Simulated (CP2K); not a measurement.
# A series of single points on Ag

System: Ag (P6₃/mmc, 2 atoms in the cell).
Method: Kohn-Sham DFT of a periodic cell, PBEsol, GTH-PBE with UZH-TZVP basis, no spin polarisation (CP2K 2026.2).

The 6 runs differ only in the geometry, by an even scaling of the cell at fixed fractional positions. The structure derives from an entry of the Crystallography Open Database.

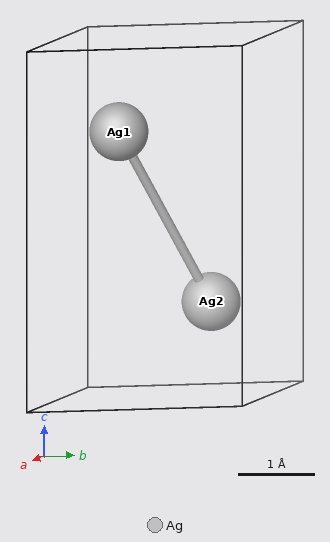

Figure 1. The structure of run 4 (ball-and-stick view of the cell of the calculation, seen slightly off an axis; atoms are numbered from 1 in the order of the input). An atom can appear more than once, as a periodic image.

## Input of run 4
```
&GLOBAL
  PROJECT ag_eos
  RUN_TYPE ENERGY_FORCE
  PRINT_LEVEL LOW
&END GLOBAL
&FORCE_EVAL
  METHOD QS
  STRESS_TENSOR ANALYTICAL
  &DFT
    BASIS_SET_FILE_NAME BASIS_MOLOPT_UZH
    POTENTIAL_FILE_NAME POTENTIAL_UZH
    WFN_RESTART_FILE_NAME previous-RESTART.kp
    &MGRID
      CUTOFF 450
      REL_CUTOFF 60
      NGRIDS 4
    &END MGRID
    &QS
      METHOD GPW
      EPS_DEFAULT 1.0E-10
    &END QS
    &KPOINTS
      SCHEME MONKHORST-PACK 10 10 6
      GAMMA_CENTERED T
      SYMMETRY T
      SYMMETRY_BACKEND SPGLIB
    &END KPOINTS
    &SCF
      SCF_GUESS RESTART
      EPS_SCF 1.0E-6
      MAX_SCF 100
      ADDED_MOS 16
      CHOLESKY OFF
      EPS_EIGVAL 1.0E-7
      &DIAGONALIZATION ON
        ALGORITHM STANDARD
      &END DIAGONALIZATION
      &MIXING ON
        METHOD BROYDEN_MIXING
        ALPHA 0.4
        BETA 1.5
        NBUFFER 8
      &END MIXING
      &SMEAR ON
        METHOD FERMI_DIRAC
        ELECTRONIC_TEMPERATURE [K] 580.226
      &END SMEAR
    &END SCF
    &XC
      &XC_FUNCTIONAL
        &GGA_X_PBE_SOL
        &END GGA_X_PBE_SOL
        &GGA_C_PBE_SOL
        &END GGA_C_PBE_SOL
      &END XC_FUNCTIONAL
    &END XC
    &PRINT
      &KPOINTS ON
      &END KPOINTS
      &MULLIKEN ON
      &END MULLIKEN
      &MO ON
        ENERGIES T
        OCCUPATION_NUMBERS T
        &EACH
          QS_SCF 0
        &END EACH
        ADD_LAST NUMERIC
      &END MO
    &END PRINT
  &END DFT
  &SUBSYS
    &CELL
      A 2.9494045390 0.0000000000 0.0000000000
      B -1.4747022695 2.5542592568 0.0000000000
      C 0.0000000000 0.0000000000 4.8217227788
      PERIODIC XYZ
    &END CELL
    &COORD
      SCALED
      Ag  0.6666666667 0.3333333333 0.7500000000
      Ag  0.3333333333 0.6666666667 0.2500000000
    &END COORD
    &KIND Ag
      BASIS_SET TZVP-MOLOPT-PBE-GTH-q11
      POTENTIAL GTH-PBE-q11
    &END KIND
    &PRINT
      &ATOMIC_COORDINATES ON
      &END ATOMIC_COORDINATES
      &CELL ON
      &END CELL
    &END PRINT
  &END SUBSYS
  &PRINT
    &FORCES ON
    &END FORCES
    &STRESS_TENSOR ON
    &END STRESS_TENSOR
  &END PRINT
&END FORCE_EVAL
```

Command:
```bash
OMP_NUM_THREADS=1 cp2k.psmp -i ag_eos.inp -o ag_eos.out
```

Lattice vectors (Å) and fractional positions of run 4:
```
   2.949405    0.000000    0.000000
  -1.474702    2.554259    0.000000
   0.000000    0.000000    4.821723
Ag  0.666667  0.333333  0.750000
Ag  0.333333  0.666667  0.250000
```

Run 5 differs from it as follows:
```diff
-      A 2.9494045390 0.0000000000 0.0000000000
-      B -1.4747022695 2.5542592568 0.0000000000
-      C 0.0000000000 0.0000000000 4.8217227788
+      A 2.9685570532 0.0000000000 0.0000000000
+      B -1.4842785266 2.5708458207 0.0000000000
+      C 0.0000000000 0.0000000000 4.8530335443
```

## Results, with one run withheld

| run | volume per atom (Å³) | free energy per atom, from the lowest run given (meV) | pressure (GPa) |
| --- | --- | --- | --- |
| 1 | 16.738 | 0.00 | 0.55 |
| 2 | 17.094 | 1.53 | −1.84 |
| 3 | 17.450 | 7.98 | −3.92 |
| 4 | 18.162 | 33.22 | −7.28 |
| 5 | 18.518 | ? | ? |
| 6 | 18.875 | 71.45 | −9.79 |

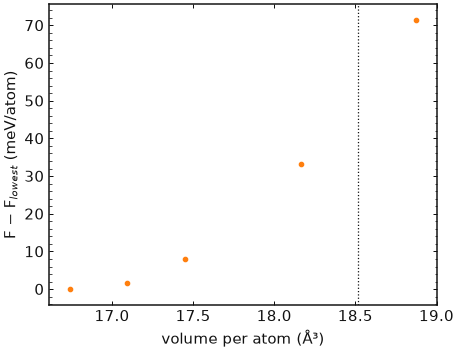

Figure 2. Free energy per atom of the runs given; the dotted line marks run 5.

What should run 5 give?

A cubic polynomial in V^(−2/3) (the Birch–Murnaghan form), fitted to the 5 runs given, misses them by at most 0.01 meV per atom. With x = V^(−2/3) − 0.14759 Å⁻², it reads F = 13.127 − 5475.5 x + 5.5042e+05 x² + 3.1685e+06 x³ (meV per atom). At run 5 it gives 50.91 meV per atom, and the run itself gives 50.94. The slope of the fit gives a pressure −dF/dV of −8.62 GPa there, and the run prints −8.63 GPa. The fit has its minimum at 16.814 Å³ per atom, where V d²F/dV² gives 117 GPa. Cell shape and fractional positions are held, so this is the stiffness under even scaling; the relaxed bulk modulus wasn't computed.

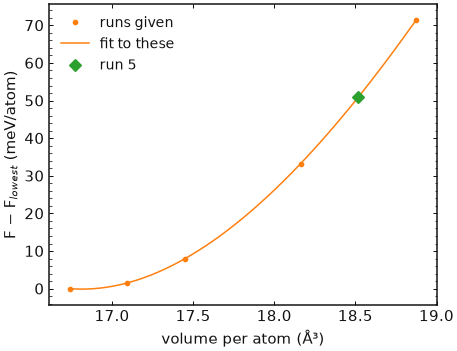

Figure 3. The fit and the withheld run.

## Some lines of the output (run 5)
```
[...]
 CELL| Volume [angstrom^3]:                                            37.036908
 CELL_REF| Volume [angstrom^3]:                                        37.036908
                        Smear method:                                FERMI_DIRAC
  Step     Update method      Time    Convergence         Total energy    Change
  Fermi energy:                                                 0.24054122990582
  Total energy:                                               -74.12097630233303
  Total energy (extrapolated to T->0):                        -74.12087806577969
 MO| E(Fermi):            0.240541 a.u.          6.545460 eV
```

Run times: 6 timed runs behind this (PBEsol single point; inputs of 2 atoms) needed 78 to 91 s of wall time each (median 85 s), on one thread of Arm Neoverse V2. The hosts were shared with other jobs, which can slow a run.
